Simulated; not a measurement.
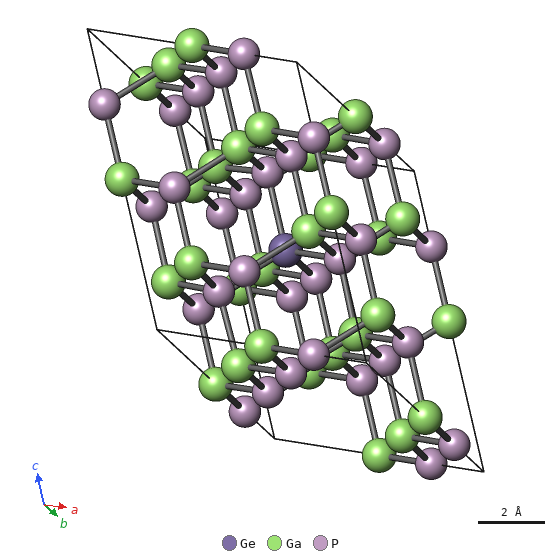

A ball-and-stick rendering, viewed from a general direction. The supercell is drawn as a box. The host is GaP, in a cell of 32 sites, and the cell carries a charge of -1.

> Identify the point defect.

Germanium on a gallium site (a substitutional impurity). It is bonded to four P in a tetrahedral arrangement at about 2.5 Å.

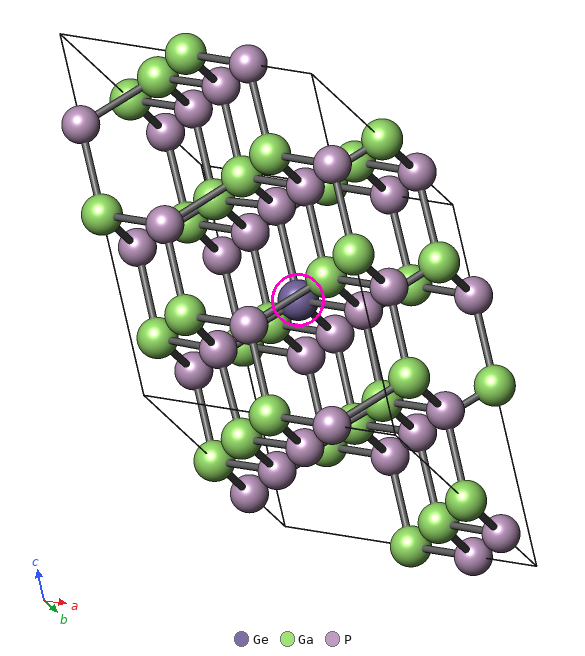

The same cell with a ring at the defect's site.

The atoms were relaxed in the host's cell with DFT PBE, scalar-relativistic, plane waves, PAW.

Timing: a run of the PBE relaxation behind this (32 atoms in its input) took 46 s of wall time on 4 threads of Arm Neoverse V1, with a peak memory of 1.4 GiB. The machine was shared, and the program was a development build.
